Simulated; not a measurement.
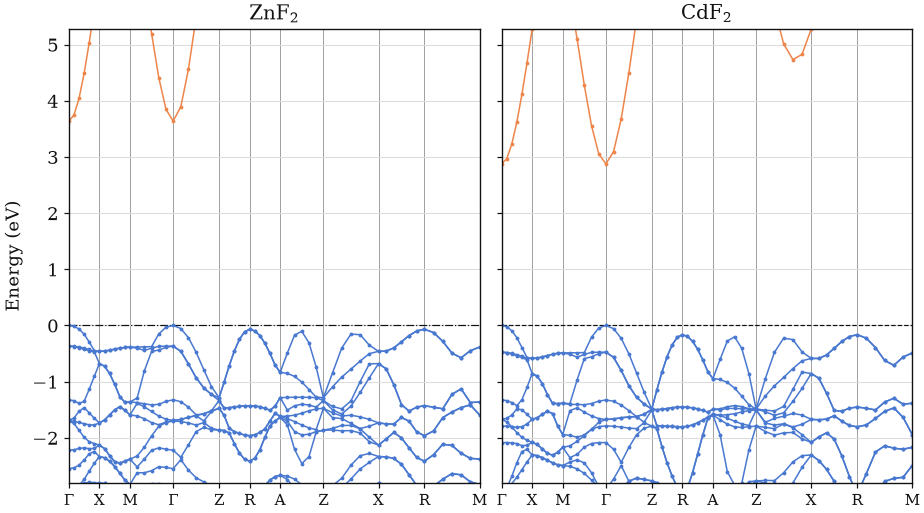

Band structures of two compounds with space group P4_2/mnm and 6 atoms in the cell that differ in one element, each in its own cell. Zero is the valence-band top, or the Fermi level for a metal. Computed with an electronic-structure code: DFT with PBE, PAW plane waves, no spin polarisation.

Q: What does putting Cd in place of Zn do to the gap?

A: Gaps along the path: ZnF2 3.64 eV (direct), at 11.2 Å³ per atom; CdF2 2.88 eV (direct), at 14.2 Å³ per atom. Going from Zn to the heavier Cd narrows the gap by 0.76 eV.

CdF2: the structure was built from a prototype or by substitution, so it need not be a known phase.

Timing: of two timed runs behind this (inputs of 6 atoms), the shorter took 46 s of wall time and the longer 49 s, on one thread (processor not recorded). The program was a development build.
